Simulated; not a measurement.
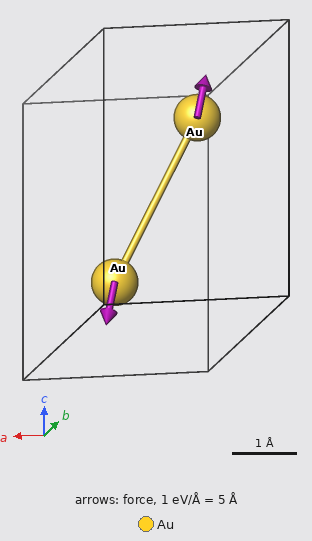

Starting geometry of crystalline Au (set up in P-1) with the computed forces as purple arrows. The picture is a ball-and-stick view of the cell of the calculation, seen from a free direction.

Case: all atoms moved at random, sigma 0.1 Å for each component; relaxed back.

All numbers below come from DFT PBE, scalar-relativistic, plane waves, PAW. Set-up: plane-wave cutoff 420 eV; k-point mesh 14 × 14 × 8; occupations gaussian; smearing width 0.15 eV; no spin polarisation; cell and atoms relaxed; force threshold 0.01 eV/Å; at most 80 steps.

Is this structure relaxed? If not, where do the atoms go?

It isn't relaxed: the largest force vector, on Au atoms, is 0.15 eV/Å. The final displacements follow the starting forces only in part (cosine between the two patterns 0.51). The largest moves relative to the cell, 0.033 Å, are those of Au atoms. The drawn cell changes at constant volume: a 2.943 → 2.946 Å (+0.1 %), b 2.943 → 2.948 Å (+0.2 %), c 4.892 → 4.884 Å (−0.2 %), γ 121.7° → 121.9°. Among the contacts that change: Au–Au 3.029 → 2.972 Å, Au–Au 2.919 → 2.963 Å, Au–Au 2.945 → 2.968 Å, Au–Au 2.991 → 2.972 Å. The space group (tolerance 0.01 Å) goes from P-1 (No. 2) to Cmcm (No. 63). The energy falls by 1.4 meV per atom in 3 accepted moves (5 points after the start). The largest force component goes from 0.15 to 0.0011 eV/Å. Pressure: 0.04 GPa at the start and −0.01 GPa at the end. The line search rejected the trial step at point 1 of the run, counted from 0. The SCF was repeated once at an unchanged geometry on a basis and grid sized afresh for the cell, which shifted the energy by less than 0.05 meV per atom at most. Cost: 2.9 min on 1 thread of Arm Neoverse V2, with other jobs on the host, peak memory 0.74 GiB.
